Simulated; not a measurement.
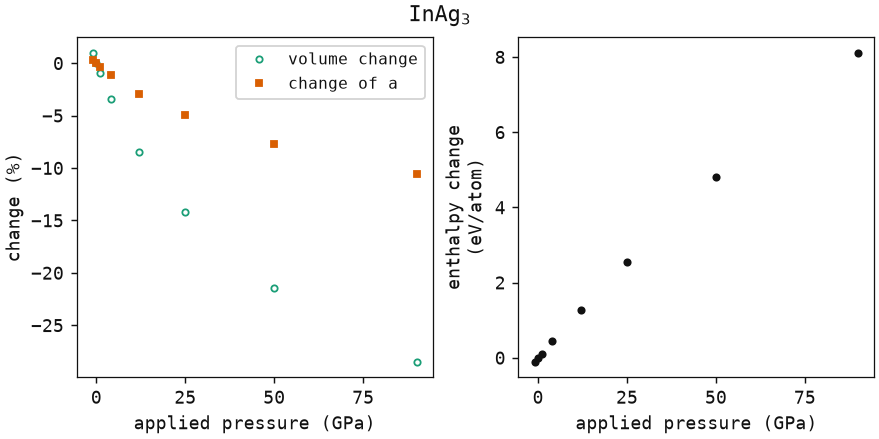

Calculation: volume, enthalpy and cell of a crystal along a series of hydrostatic pressures at zero temperature, keeping its symmetry; changes are against the given cell; the k mesh follows the cell and the gap; plane waves with PAW datasets, Γ-centred k mesh; energies extrapolated to zero smearing. Level: PBEsol, no spin polarisation.

| setting | value |
| --- | --- |
| wave cutoff | 420 eV |
| occupations | Gaussian |
| k mesh at zero pressure | 10×10×10 |
| smearing width at zero pressure | 0.1 eV |

Cell as given: a = 4.138 Å, b = 4.138 Å, c = 4.138 Å, α = 90.00°, β = 90.00°, γ = 90.00°; 4 atoms.

Figure. Volume change, change of a and enthalpy change against applied pressure for InAg₃, space group Pm-3m (No. 221).

The change of b equals the change of a; the change of c equals the change of a.

The volume change falls from 0.98 % at applied pressure −1 GPa to −28.50 % at 90 GPa. The change of a falls from 0.33 % at applied pressure −1 GPa to −10.58 % at 90 GPa. The enthalpy change rises from −0.11 eV/atom at applied pressure −1 GPa to 8.11 eV/atom at 90 GPa. The solid is metallic at every point.

Limits of the calculation: far from the equilibrium volume.

One of the inputs:
```
crystal:
  lattice:
    - [4.011330009, 0.0, 0.0]
    - [0.0, 4.011330009, 0.0]
    - [0.0, 0.0, 4.011330009]
  atoms:
    - { symbol: In, position: [0.0, 0.0, 0.0] }
    - { symbol: Ag, position: [0.0, 0.5, 0.5] }
    - { symbol: Ag, position: [0.5, 0.0, 0.5] }
    - { symbol: Ag, position: [0.5, 0.5, 0.0] }
basis:
  ecutwfc: 420
kpoints:
  mp_grid: { grid: [10, 10, 10] }
hamiltonian:
  xc: pbesol
scf:
  occupations: { method: gaussian, width: 0.1 }
output:
  forces: true
  stress: true
  eigenvalues: true
  write_density: true
  write_potential: true
  elf: true
  volumetric_format: npy
relax:
  adjacent_minimum: "off"
  f_tol: 0.008
  max_steps: 50
  cell: { stress_tol: 0.08, p_target: 12.0 }
```

Run as:
```bash
dft run input.yaml --threads 1 --pin off --max-ram 2560MiB --backend cpu --events-out ev --progress --plain --runs-dir out
```

Timing: 8 timed runs behind this (inputs of 4 atoms) took 17 to 68 s of wall time each (median 38 s), on one thread of Arm Neoverse N1 or Arm Neoverse V1. Among them: PBEsol cell relaxation, 68 s. The hosts were shared, so the times are rough. The program was a development build.
